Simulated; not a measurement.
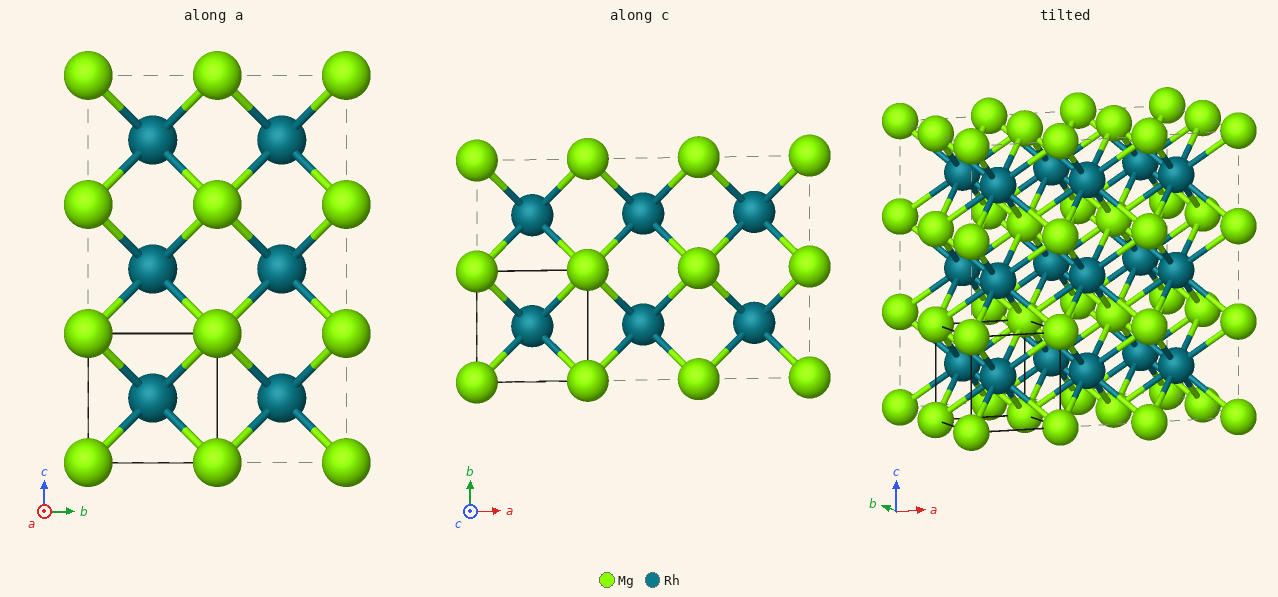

Drawn in the ball-and-stick manner and seen along the a axis, along the c axis and slightly off an axis. The solid frame is a single unit cell within a 3×2×3 block.

What is this?

This is MgRh. Strictly the space group is Cmmm (No. 65, within 0.01 Å). It is a distorted form of a primitive cubic structure, space group Pm-3m (No. 221) within 0.25 Å: caesium chloride (CsCl, B2) type. Counting shared atoms by their share gives 1 Mg, 1 Rh, or 2 atoms. Each Mg is bonded to eight Rh in a cubic arrangement. The coordination shell of Rh holds eight Mg in a cubic arrangement. Not all metal-metal contacts are counted. The bonds build a three-dimensional framework.

Origin of the cell: a structure as deposited in the Crystallography Open Database. The cell was then strained or its atoms displaced on purpose. The program was used for an electronic-structure calculation on it.

The run behind this (2 atoms in its input) took 35 s of wall time on one thread (processor not recorded). The program was a development build.
